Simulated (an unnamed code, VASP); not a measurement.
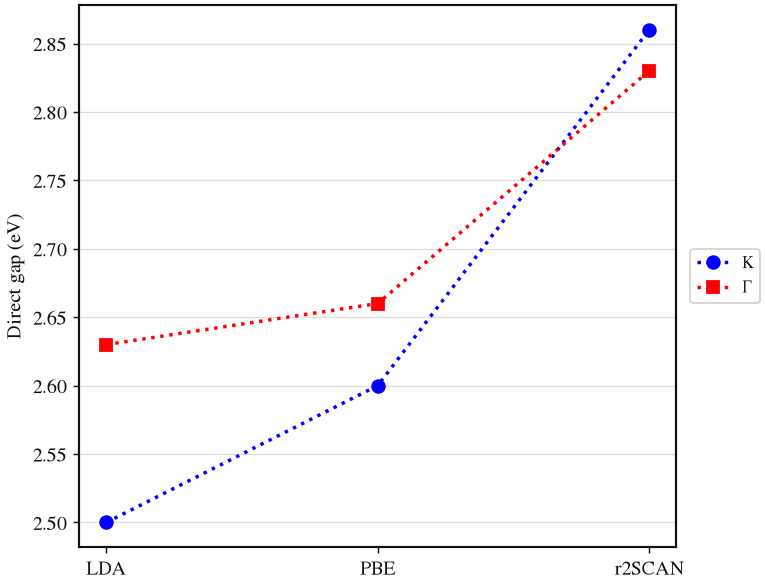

Direct gap at each named k point, by several methods on one cell of CdI2-type PtS$_{2}$, space group P-3m1, 3 atoms in the cell, volume scaled by a factor 0.98; a = 3.519 Å, c = 5.005 Å (hexagonal axes). All runs are without spin-orbit coupling and carry no moments. The cell is at 15 GPa in PBE. The smallest gap is indirect or lies off these points.

> How do the methods rank at K?

From low to high: LDA 2.50, PBE 2.60, r2SCAN 2.86 eV.

| method | program | K (eV) | Γ (eV) |
| --- | --- | --- | --- |
| LDA | unnamed-code LAPW | 2.50 | 2.63 |
| PBE | VASP | 2.60 | 2.66 |
| r2SCAN | unnamed-code LAPW | 2.86 | 2.83 |

Settings. LDA: all-electron LAPW, 9×9×5 k mesh, Fermi-Dirac smearing of 0.05 eV (unnamed code). PBE: VASP PAW PBE potentials, release 64 (Pt, S), 9×9×5 k mesh, 520 eV cutoff, Fermi-Dirac smearing of 0.05 eV (VASP 6.6.1). r2SCAN: all-electron LAPW, 9×9×5 k mesh, Fermi-Dirac smearing of 0.05 eV (unnamed code).

These are three of the 4 methods that were run on this cell. The runs come from different programs, which adds differences of its own. Spin-orbit coupling is left out, which matters for Pt. LDA, GGA and most meta-GGA functionals understate gaps. Over all k points computed the smallest gap is 0.93 eV in LDA, 1.05 eV in PBE and 1.22 eV in r2SCAN, and a mesh with an odd division can miss a smaller one.

Wall times: LDA single point in the unnamed code, 14 s on 2 threads of Arm Neoverse V2; r2SCAN single point in the unnamed code, 18 s on 2 threads of Arm Neoverse V2. The times give a sense of scale, and aren't a controlled comparison. The hosts were shared with other jobs. The unnamed code was a development build.
